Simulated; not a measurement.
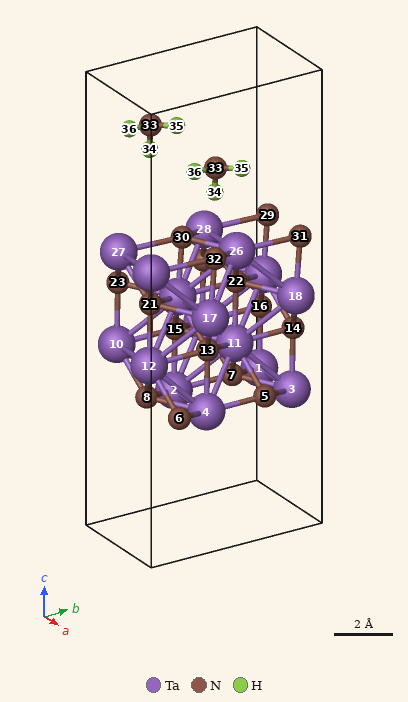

The structure as given in the input (ball-and-stick view of the cell of the calculation, with the vacuum cut short, seen slightly off an axis; atoms are numbered from 1 in the order of the input). An atom can appear more than once, as a periodic image.

Ta$_{16}$H$_{3}$N$_{17}$: geometry relaxation (part 1 of 4)

- system: Ta$_{16}$H$_{3}$N$_{17}$ (slab, 36 atoms in the cell)
- method: DFT PBE, scalar-relativistic, plane waves, PAW, no spin polarisation

The structure derives from an entry of the Crystallography Open Database. The input holds or restrains some coordinates. It belongs to a series of runs on one base structure; here: 1 NH3 a cell, tilted, over a top N site. Figures and captions count atoms from 1; the log counts them from 0 in places.

**Output**
```
Engine: dft, aarch64-unknown-linux-gnu
Pseudopotentials: kind: paw
Pseudopotential: Ta, paw, valence charge 13, recommended cutoff 420 eV (normal), Ta.paw
Pseudopotential: N, paw, valence charge 5, recommended cutoff 420 eV (normal), N.paw
Pseudopotential: H, paw, valence charge 1, recommended cutoff 420 eV (normal), H.paw
Functional definition: PBE
  parameter kappa = 0.804
  parameter beta = 0.06672455060314922
  exchange = pbe_x(kappa = kappa, mu = beta*pi^2/3)
  correlation = pbe_c(beta = beta)
Crystal: 36 atoms, lattice volume = 1147.700 Å³
Basis set: ecut = 420 eV, 22417 PW (Γ), exchange–correlation on 80×120×360 points (8 copies of the dense FFT grid, shifted against one another)
Bands: 184, of which v1, the nominal top of the filled ones, is band 148 counted from 1 (147 counted from 0)
Symmetry: 1 space group operations
Space group: P1 (ITA 1), of the structure as read, at distance tolerance 1.0e-4 Å
k-points: 7 of 12 (time reversal used)
Non-local potential: Ta, projectors of the file, l = 0: 3, l = 1: 2, l = 2: 2, l = 3: 1
Non-local potential: N, projectors of the file, l = 0: 2, l = 1: 2, l = 2: 1
Non-local potential: H, projectors of the file, l = 0: 2, l = 1: 1
PAW form: soft (Blöchl's): semilocal exchange-correlation on the pseudo side does not see the compensation charge
PAW one-centre angular grid: Ta, 590 points (default); XC on 64 Gauss nodes
PAW one-centre angular grid: N, 110 points (default); XC on 64 Gauss nodes
PAW one-centre angular grid: H, 110 points (default); XC on 64 Gauss nodes
Initial density: superposition of atomic densities (neutral atoms: chi_scale 0, normalization atom), corrected by the library's trained network
Initial wavefunctions: pseudopotential atomic-orbital guess
Functional: x = pbe(κ = 0.804, μ = 0.2195149727645171), c = pbe(β = 0.06672455060314922)
SCF iter   1: F=—  HF=-165511.964438 eV  |F-HF|=—  |Δ(HF+E_count)|=         —  Δρ=6.85e-3  dr2=5.15e0  ethr=1.77e-3  p=-0.170 e·Å  D=-2.68e-2 V/Å  ΔV_dip=0.68 eV  dr2_dipole=2.40e0  V_vac-E_F(+/−)=4.46/3.78 eV  ⟨swp⟩=8.6  Hψ=6801  notcnv=0  defer=15
efield: sawtooth ramp at fractional position 0.9869 (placed from the atoms, in the widest stretch of the axis that holds none; the zero of the levels goes with the place), width 0.0400; the density the first Hamiltonian is built on has a dipole p = -0.170 e·Å; the dipole correction subtracts the counter field D = -2.68e-2 V/Å, which shifts the + side's vacuum level by +0.68 eV against the − side's; the planar-averaged density in the ramp window peaks in size at 3.5e-5 e/Å³
preconditioner: auto → LDOS  [metal: Δε(μ)=0.008 eV  Ē_g=8.686 eV  σ=0.100 eV  W_gap=0.05  n_scr=182 (ndim 8)  ℏωp=14.2 eV  f_vac=0.591  D(μ)=20.13/eV (n_scr^D=114)  β→1.0]
SCF iter   2: F=—  HF=-165511.830384 eV  |F-HF|=—  |Δ(HF+E_count)|=   1.34e-1  Δρ=3.16e-3  dr2=4.63e-1  ethr=1.74e-3  p=-0.090 e·Å  D=-1.42e-2 V/Å  ΔV_dip=0.36 eV  dr2_dipole=1.21e-1  V_vac-E_F(+/−)=4.49/4.13 eV  ⟨swp⟩=2.0  Hψ=1616  notcnv=0  defer=165
SCF iter   3: F=—  HF=-165511.852760 eV  |F-HF|=—  |Δ(HF+E_count)|=   2.24e-2  Δρ=2.27e-3  dr2=1.28e-1  ethr=1.56e-4  p=-0.080 e·Å  D=-1.26e-2 V/Å  ΔV_dip=0.32 eV  dr2_dipole=1.35e-2  V_vac-E_F(+/−)=4.42/4.10 eV  ⟨swp⟩=2.3  Hψ=1759  notcnv=0  defer=185
SCF iter   4: F=—  HF=-165511.831268 eV  |F-HF|=—  |Δ(HF+E_count)|=   2.15e-2  Δρ=8.60e-4  dr2=2.36e-2  ethr=4.32e-5  p=-0.064 e·Å  D=-1.01e-2 V/Å  ΔV_dip=0.25 eV  dr2_dipole=5.26e-3  V_vac-E_F(+/−)=4.41/4.16 eV  ⟨swp⟩=3.0  Hψ=2510  notcnv=0  defer=155
SCF iter   5: F=—  HF=-165511.830373 eV  |F-HF|=—  |Δ(HF+E_count)|=   8.94e-4  Δρ=4.04e-4  dr2=5.94e-3  ethr=7.97e-6  p=-0.058 e·Å  D=-9.21e-3 V/Å  ΔV_dip=0.23 eV  dr2_dipole=1.20e-3  V_vac-E_F(+/−)=4.41/4.18 eV  ⟨swp⟩=3.0  Hψ=2021  notcnv=0  defer=155
SCF iter   6: F=—  HF=-165511.830592 eV  |F-HF|=—  |Δ(HF+E_count)|=   2.19e-4  Δρ=1.44e-4  dr2=5.10e-4  ethr=2.01e-6  p=-0.053 e·Å  D=-8.29e-3 V/Å  ΔV_dip=0.21 eV  dr2_dipole=8.38e-6  V_vac-E_F(+/−)=4.40/4.19 eV  ⟨swp⟩=2.0  Hψ=1699  notcnv=0  defer=155
SCF iter   7: F=—  HF=-165511.830771 eV  |F-HF|=—  |Δ(HF+E_count)|=   1.79e-4  Δρ=6.75e-5  dr2=7.67e-5  ethr=1.72e-7  p=-0.050 e·Å  D=-7.91e-3 V/Å  ΔV_dip=0.20 eV  dr2_dipole=3.80e-6  V_vac-E_F(+/−)=4.39/4.20 eV  ⟨swp⟩=2.9  Hψ=1719  notcnv=0  defer=155
SCF iter   8: F=-165511.830830 eV  HF=-165511.830818 eV  |F-HF|=1.21e-5  |Δ(HF+E_count)|=   4.71e-5  Δρ=3.08e-5  dr2=1.04e-5  ethr=1.35e-8  p=-0.050 e·Å  D=-7.85e-3 V/Å  ΔV_dip=0.20 eV  dr2_dipole=5.78e-7  V_vac-E_F(+/−)=4.40/4.20 eV  ⟨swp⟩=29.4  Hψ=16646  notcnv=0
SCF 1 converged in 8 iterations: F = -165511.830830 eV  dr2 = 1.04e-5
  greatest PAW one-centre occupation: 0.999 electrons in one spin orbital (limit 2), on the Ta atom at site 24 (counted from 0), in its partial waves of l = 0
relax step   1: F+E_penalty+E_count = -165511.83083018 eV  Δ(F+E_penalty+E_count) = +0.000e0 eV  max|allowed force component| = 8.508e-1 eV/Å  Δτ_max = 0.0000 Å  (8 SCF iters, dr2 threshold 4.00e-5 eV, accepted)
Initial density: handed on by an earlier stage of this run
Initial wavefunctions: those handed on with the density
iter 1 solved again at ethr=1.80e-5 eV; its pass at ethr=3.10e-3 eV (dr2=5.32e-2 eV) is discarded
SCF iter   1: F=—  HF=-165511.856570 eV  |F-HF|=—  |Δ(HF+E_count)|=         —  Δρ=3.89e-3  dr2=5.45e-2  ethr=1.80e-5  p=-0.050 e·Å  D=-7.85e-3 V/Å  ΔV_dip=0.20 eV  dr2_dipole=2.66e-4  V_vac-E_F(+/−)=4.40/4.20 eV  ⟨swp⟩=2.9  Hψ=4787  notcnv=0  defer=21
efield: sawtooth ramp at fractional position 0.9869 (handed on by an earlier solve), width 0.0400; the density the first Hamiltonian is built on has a dipole p = -0.050 e·Å; the dipole correction subtracts the counter field D = -7.85e-3 V/Å, which shifts the + side's vacuum level by +0.20 eV against the − side's; the planar-averaged density in the ramp window peaks in size at 3.6e-6 e/Å³
preconditioner: auto → LDOS  [metal: Δε(μ)=0.015 eV  Ē_g=8.708 eV  σ=0.100 eV  W_gap=0.09  n_scr=182 (ndim 8)  ℏωp=14.2 eV  f_vac=0.590  D(μ)=24.40/eV (n_scr^D=150)  β→1.0]
SCF iter   2: F=—  HF=-165511.867934 eV  |F-HF|=—  |Δ(HF+E_count)|=   1.14e-2  Δρ=7.60e-4  dr2=6.82e-3  ethr=1.80e-5  p=-0.013 e·Å  D=-1.99e-3 V/Å  ΔV_dip=0.05 eV  dr2_dipole=1.22e-5  V_vac-E_F(+/−)=4.25/4.20 eV  ⟨swp⟩=3.0  Hψ=2110  notcnv=0  defer=21
SCF iter   3: F=—  HF=-165511.868114 eV  |F-HF|=—  |Δ(HF+E_count)|=   1.80e-4  Δρ=8.71e-4  dr2=8.68e-3  ethr=2.31e-6  p=-0.018 e·Å  D=-2.84e-3 V/Å  ΔV_dip=0.07 eV  dr2_dipole=3.83e-6  V_vac-E_F(+/−)=4.27/4.20 eV  ⟨swp⟩=4.0  Hψ=2470  notcnv=0  defer=21
SCF iter   4: F=—  HF=-165511.865757 eV  |F-HF|=—  |Δ(HF+E_count)|=   2.36e-3  Δρ=6.81e-5  dr2=6.67e-5  ethr=2.31e-6  p=-0.016 e·Å  D=-2.59e-3 V/Å  ΔV_dip=0.07 eV  dr2_dipole=1.37e-6  V_vac-E_F(+/−)=4.26/4.20 eV  ⟨swp⟩=3.0  Hψ=2460  notcnv=0  defer=21
SCF iter   5: F=-165511.865748 eV  HF=-165511.865750 eV  |F-HF|=2.21e-6  |Δ(HF+E_count)|=   6.51e-6  Δρ=1.89e-5  dr2=8.25e-6  ethr=1.53e-8  p=-0.016 e·Å  D=-2.55e-3 V/Å  ΔV_dip=0.06 eV  dr2_dipole=1.51e-7  V_vac-E_F(+/−)=4.26/4.20 eV  ⟨swp⟩=25.4  Hψ=16475  notcnv=0
SCF 2 converged in 5 iterations: F = -165511.865748 eV  dr2 = 8.25e-6
[... from here on the iterations of each SCF are left out, up to the last one ...]
relax step   2: F+E_penalty+E_count = -165511.86574791 eV  Δ(F+E_penalty+E_count) = -3.492e-2 eV  max|allowed force component| = 8.430e-1 eV/Å  Δτ_max = 0.1911 Å  (5 SCF iters, dr2 threshold 4.52e-5 eV, accepted)
[... from here on the SCF iterations and repeated set-up lines of each step are left out, up to the last step ...]
SCF 3 converged in 5 iterations: F = -165511.860425 eV  dr2 = 4.80e-6
relax step   3: F+E_penalty+E_count = -165511.86042459 eV  Δ(F+E_penalty+E_count) = +5.323e-3 eV  max|allowed force component| = 1.187e0 eV/Å  Δτ_max = 0.1948 Å  (5 SCF iters, dr2 threshold 4.44e-5 eV, rejected (line search))
SCF 4 converged in 8 iterations: F = -165511.884082 eV  dr2 = 3.83e-8
relax step   4: F+E_penalty+E_count = -165511.88408169 eV  Δ(F+E_penalty+E_count) = -1.833e-2 eV  max|allowed force component| = 1.507e-1 eV/Å  Δτ_max = 0.0974 Å  (8 SCF iters, accepted)
SCF 5 converged in 8 iterations: F = -165511.890736 eV  dr2 = 4.27e-8
relax step   5: F+E_penalty+E_count = -165511.89073602 eV  Δ(F+E_penalty+E_count) = -6.654e-3 eV  max|allowed force component| = 5.953e-2 eV/Å  Δτ_max = 0.1000 Å  (8 SCF iters, accepted)
SCF 6 converged in 8 iterations: F = -165511.895071 eV  dr2 = 3.78e-8
relax step   6: F+E_penalty+E_count = -165511.89507148 eV  Δ(F+E_penalty+E_count) = -4.335e-3 eV  max|allowed force component| = 2.980e-2 eV/Å  Δτ_max = 0.1500 Å  (8 SCF iters, accepted)
SCF 7 converged in 8 iterations: F = -165511.890540 eV  dr2 = 2.74e-8
relax step   7: F+E_penalty+E_count = -165511.89054047 eV  Δ(F+E_penalty+E_count) = +4.531e-3 eV  max|allowed force component| = 6.666e-1 eV/Å  Δτ_max = 0.1951 Å  (8 SCF iters, rejected (line search))
SCF 8 converged in 7 iterations: F = -165511.897095 eV  dr2 = 3.64e-8
relax step   8: F+E_penalty+E_count = -165511.89709529 eV  Δ(F+E_penalty+E_count) = -2.024e-3 eV  max|allowed force component| = 1.681e-1 eV/Å  Δτ_max = 0.0951 Å  (7 SCF iters, accepted)
SCF 9 converged in 5 iterations: F = -165511.899677 eV  dr2 = 1.60e-6
relax step   9: F+E_penalty+E_count = -165511.89967696 eV  Δ(F+E_penalty+E_count) = -2.582e-3 eV  max|allowed force component| = 2.242e-1 eV/Å  Δτ_max = 0.0975 Å  (5 SCF iters, dr2 threshold 7.08e-6 eV, accepted)
SCF 10 converged in 5 iterations: F = -165511.902489 eV  dr2 = 2.69e-6
relax step  10: F+E_penalty+E_count = -165511.90248926 eV  Δ(F+E_penalty+E_count) = -2.812e-3 eV  max|allowed force component| = 3.466e-1 eV/Å  Δτ_max = 0.1462 Å  (5 SCF iters, dr2 threshold 5.02e-5 eV, accepted)
SCF 11 converged in 5 iterations: F = -165511.913297 eV  dr2 = 6.73e-6
relax step  11: F+E_penalty+E_count = -165511.91329714 eV  Δ(F+E_penalty+E_count) = -1.081e-2 eV  max|allowed force component| = 4.658e-2 eV/Å  Δτ_max = 0.2000 Å  (5 SCF iters, dr2 threshold 1.00e-4 eV, accepted)
SCF 12 converged in 5 iterations: F = -165511.913300 eV  dr2 = 1.25e-8
relax step  12: F+E_penalty+E_count = -165511.91330036 eV  Δ(F+E_penalty+E_count) = -3.216e-6 eV  max|allowed force component| = 4.736e-2 eV/Å  Δτ_max = 0.0000 Å  (5 SCF iters, accepted)
SCF 13 converged in 8 iterations: F = -165511.918342 eV  dr2 = 5.47e-8
relax step  13: F+E_penalty+E_count = -165511.91834234 eV  Δ(F+E_penalty+E_count) = -5.042e-3 eV  max|allowed force component| = 1.452e-1 eV/Å  Δτ_max = 0.2000 Å  (8 SCF iters, accepted)
SCF 14 converged in 5 iterations: F = -165511.908352 eV  dr2 = 1.05e-5
relax step  14: F+E_penalty+E_count = -165511.90835212 eV  Δ(F+E_penalty+E_count) = +9.990e-3 eV  max|allowed force component| = 6.545e-1 eV/Å  Δτ_max = 0.1982 Å  (5 SCF iters, dr2 threshold 2.11e-5 eV, rejected (line search))
SCF 15 converged in 7 iterations: F = -165511.923183 eV  dr2 = 8.02e-8
relax step  15: F+E_penalty+E_count = -165511.92318273 eV  Δ(F+E_penalty+E_count) = -4.840e-3 eV  max|allowed force component| = 3.980e-2 eV/Å  Δτ_max = 0.0991 Å  (7 SCF iters, accepted)
SCF 16 converged in 7 iterations: F = -165511.925966 eV  dr2 = 2.93e-8
relax step  16: F+E_penalty+E_count = -165511.92596629 eV  Δ(F+E_penalty+E_count) = -2.784e-3 eV  max|allowed force component| = 1.219e-1 eV/Å  Δτ_max = 0.0982 Å  (7 SCF iters, accepted)
SCF 17 converged in 9 iterations: F = -165511.927497 eV  dr2 = 8.77e-10
relax step  17: F+E_penalty+E_count = -165511.92749687 eV  Δ(F+E_penalty+E_count) = -1.531e-3 eV  max|allowed force component| = 3.074e-1 eV/Å  Δτ_max = 0.1490 Å  (9 SCF iters, accepted)
SCF 18 converged in 5 iterations: F = -165511.933564 eV  dr2 = 2.45e-6
relax step  18: F+E_penalty+E_count = -165511.93356434 eV  Δ(F+E_penalty+E_count) = -6.067e-3 eV  max|allowed force component| = 2.484e-1 eV/Å  Δτ_max = 0.1430 Å  (5 SCF iters, dr2 threshold 9.45e-5 eV, accepted)
SCF 19 converged in 6 iterations: F = -165511.944854 eV  dr2 = 6.88e-7
relax step  19: F+E_penalty+E_count = -165511.94485383 eV  Δ(F+E_penalty+E_count) = -1.129e-2 eV  max|allowed force component| = 1.140e-1 eV/Å  Δτ_max = 0.2000 Å  (6 SCF iters, dr2 threshold 4.03e-5 eV, accepted)
SCF 20 converged in 7 iterations: F = -165511.952930 eV  dr2 = 2.08e-7
relax step  20: F+E_penalty+E_count = -165511.95292985 eV  Δ(F+E_penalty+E_count) = -8.076e-3 eV  max|allowed force component| = 4.378e-1 eV/Å  Δτ_max = 0.1934 Å  (7 SCF iters, dr2 threshold 2.73e-6 eV, accepted)
SCF 21 converged in 5 iterations: F = -165511.974349 eV  dr2 = 1.01e-5
relax step  21: F+E_penalty+E_count = -165511.97434944 eV  Δ(F+E_penalty+E_count) = -2.142e-2 eV  max|allowed force component| = 3.504e-1 eV/Å  Δτ_max = 0.1928 Å  (5 SCF iters, dr2 threshold 4.04e-5 eV, accepted)
SCF 22 converged in 5 iterations: F = -165512.001584 eV  dr2 = 1.41e-5
relax step  22: F+E_penalty+E_count = -165512.00158391 eV  Δ(F+E_penalty+E_count) = -2.723e-2 eV  max|allowed force component| = 2.168e-1 eV/Å  Δτ_max = 0.1976 Å  (5 SCF iters, dr2 threshold 7.86e-5 eV, accepted)
SCF 23 converged in 6 iterations: F = -165512.035974 eV  dr2 = 3.04e-6
relax step  23: F+E_penalty+E_count = -165512.03597411 eV  Δ(F+E_penalty+E_count) = -3.439e-2 eV  max|allowed force component| = 2.574e-1 eV/Å  Δτ_max = 0.1967 Å  (6 SCF iters, dr2 threshold 1.80e-5 eV, accepted)
SCF 24 converged in 5 iterations: F = -165512.080599 eV  dr2 = 1.96e-5
relax step  24: F+E_penalty+E_count = -165512.08059902 eV  Δ(F+E_penalty+E_count) = -4.462e-2 eV  max|allowed force component| = 2.674e-1 eV/Å  Δτ_max = 0.1951 Å  (5 SCF iters, dr2 threshold 2.54e-5 eV, accepted)
SCF 25 converged in 5 iterations: F = -165512.139453 eV  dr2 = 2.62e-5
relax step  25: F+E_penalty+E_count = -165512.13945280 eV  Δ(F+E_penalty+E_count) = -5.885e-2 eV  max|allowed force component| = 2.858e-1 eV/Å  Δτ_max = 0.1951 Å  (5 SCF iters, dr2 threshold 7.15e-5 eV, accepted)
SCF 26 converged in 5 iterations: F = -165512.220906 eV  dr2 = 3.70e-5
relax step  26: F+E_penalty+E_count = -165512.22090567 eV  Δ(F+E_penalty+E_count) = -8.145e-2 eV  max|allowed force component| = 2.871e-1 eV/Å  Δτ_max = 0.1951 Å  (5 SCF iters, dr2 threshold 8.17e-5 eV, accepted)
SCF 27 converged in 6 iterations: F = -165512.327953 eV  dr2 = 8.58e-6
relax step  27: F+E_penalty+E_count = -165512.32795335 eV  Δ(F+E_penalty+E_count) = -1.070e-1 eV  max|allowed force component| = 3.001e-1 eV/Å  Δτ_max = 0.1951 Å  (6 SCF iters, dr2 threshold 8.24e-5 eV, accepted)
SCF 28 converged in 5 iterations: F = -165512.453704 eV  dr2 = 4.87e-5
relax step  28: F+E_penalty+E_count = -165512.45370376 eV  Δ(F+E_penalty+E_count) = -1.258e-1 eV  max|allowed force component| = 3.011e-1 eV/Å  Δτ_max = 0.1910 Å  (5 SCF iters, dr2 threshold 9.01e-5 eV, accepted)
SCF 29 converged in 5 iterations: F = -165512.580270 eV  dr2 = 5.48e-5
relax step  29: F+E_penalty+E_count = -165512.58026977 eV  Δ(F+E_penalty+E_count) = -1.266e-1 eV  max|allowed force component| = 2.919e-1 eV/Å  Δτ_max = 0.1961 Å  (5 SCF iters, dr2 threshold 9.07e-5 eV, accepted)
SCF 30 converged in 5 iterations: F = -165512.679326 eV  dr2 = 6.06e-5
relax step  30: F+E_penalty+E_count = -165512.67932623 eV  Δ(F+E_penalty+E_count) = -9.906e-2 eV  max|allowed force component| = 2.008e-1 eV/Å  Δτ_max = 0.1947 Å  (5 SCF iters, dr2 threshold 8.00e-5 eV, accepted)
SCF 31 converged in 6 iterations: F = -165512.748534 eV  dr2 = 8.36e-6
relax step  31: F+E_penalty+E_count = -165512.74853402 eV  Δ(F+E_penalty+E_count) = -6.921e-2 eV  max|allowed force component| = 2.745e-1 eV/Å  Δτ_max = 0.1907 Å  (6 SCF iters, dr2 threshold 1.91e-5 eV, accepted)
SCF 32 converged in 6 iterations: F = -165512.809911 eV  dr2 = 3.85e-6
relax step  32: F+E_penalty+E_count = -165512.80991074 eV  Δ(F+E_penalty+E_count) = -6.138e-2 eV  max|allowed force component| = 1.534e-1 eV/Å  Δτ_max = 0.2000 Å  (6 SCF iters, dr2 threshold 3.56e-5 eV, accepted)
SCF 33 converged in 6 iterations: F = -165512.848256 eV  dr2 = 2.80e-6
relax step  33: F+E_penalty+E_count = -165512.84825640 eV  Δ(F+E_penalty+E_count) = -3.835e-2 eV  max|allowed force component| = 9.171e-2 eV/Å  Δτ_max = 0.2000 Å  (6 SCF iters, dr2 threshold 7.36e-6 eV, accepted)
SCF 34 converged in 6 iterations: F = -165512.869472 eV  dr2 = 2.59e-6
relax step  34: F+E_penalty+E_count = -165512.86947218 eV  Δ(F+E_penalty+E_count) = -2.122e-2 eV  max|allowed force component| = 1.092e-1 eV/Å  Δτ_max = 0.2000 Å  (6 SCF iters, dr2 threshold 2.63e-6 eV, accepted)
SCF 35 converged in 6 iterations: F = -165512.878815 eV  dr2 = 3.67e-6
```

Cost: the PBE relaxation behind this (36 atoms in its input) needed 40 min of wall time on 4 threads of Arm Neoverse V2, with a peak memory of 4.2 GiB. The command was `dft run input.yaml --threads 4 --pin off --max-ram 10240MiB --backend cpu --events-out ev --progress --plain --runs-dir out`. The host was shared with other jobs. The program was a development build.
